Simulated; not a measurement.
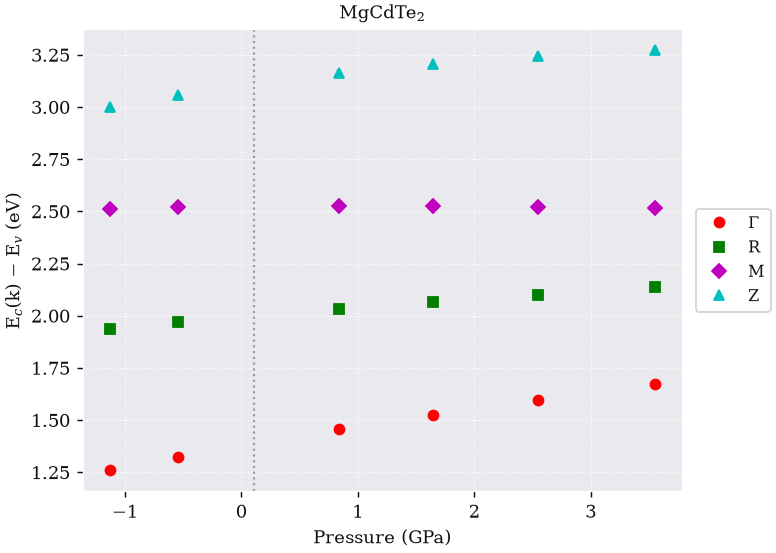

Lowest conduction level at each named k point, counted from the valence-band top at Γ. One run is left out (dotted line).

System: MgCdTe₂, space group P-4m2 (No. 115), 4 atoms in the cell. The cell is scaled at fixed shape and fractional positions. At 34.54 Å³/atom, a = 4.614 Å, c = 6.490 Å (tetragonal axes). Computed with an electronic-structure code: PBE, built-in PAW, no spin polarisation, no spin-orbit coupling, 6×6×4 k mesh, 420 eV cutoff.

| pressure | Γ (eV) | R (eV) | M (eV) | Z (eV) | volume (Å³/atom) |
| --- | --- | --- | --- | --- | --- |
| −1.1 GPa | 1.26 | 1.94 | 2.51 | 3.00 | 36.61 |
| −0.5 GPa | 1.32 | 1.97 | 2.52 | 3.06 | 35.92 |
| 0.8 GPa | 1.46 | 2.03 | 2.53 | 3.16 | 34.54 |
| 1.6 GPa | 1.53 | 2.07 | 2.53 | 3.21 | 33.85 |
| 2.5 GPa | 1.60 | 2.10 | 2.52 | 3.24 | 33.16 |
| 3.5 GPa | 1.67 | 2.14 | 2.52 | 3.27 | 32.47 |

Q: What does the missing run, at 0.1 GPa, give?

A: Fits through the other points give 1.39 eV at Γ (a parabola), 2.00 eV at R (a straight line), 2.52 eV at M (a straight line) and 3.11 eV at Z (a parabola). The run itself gives 1.39, 2.00, 2.52 and 3.11 eV, within 0.01 eV of the estimates.

Spin-orbit coupling is left out, which matters for Te. LDA, GGA and most meta-GGA functionals understate gaps. The cell comes from a database of computed structures, and whether it is the stable form of this composition wasn't checked.

Cost: 7 timed runs behind this (PBE single point; inputs of 4 atoms) took 6.3 to 9.3 s of wall time each (median 6.5 s), on 2 threads of Arm Neoverse V1. Launch command: `dft run input.yaml --threads 2 --pin off --max-ram 5120MiB --backend cpu --events-out ev --progress --plain --runs-dir out`. The hosts were shared, and the program was a development build.
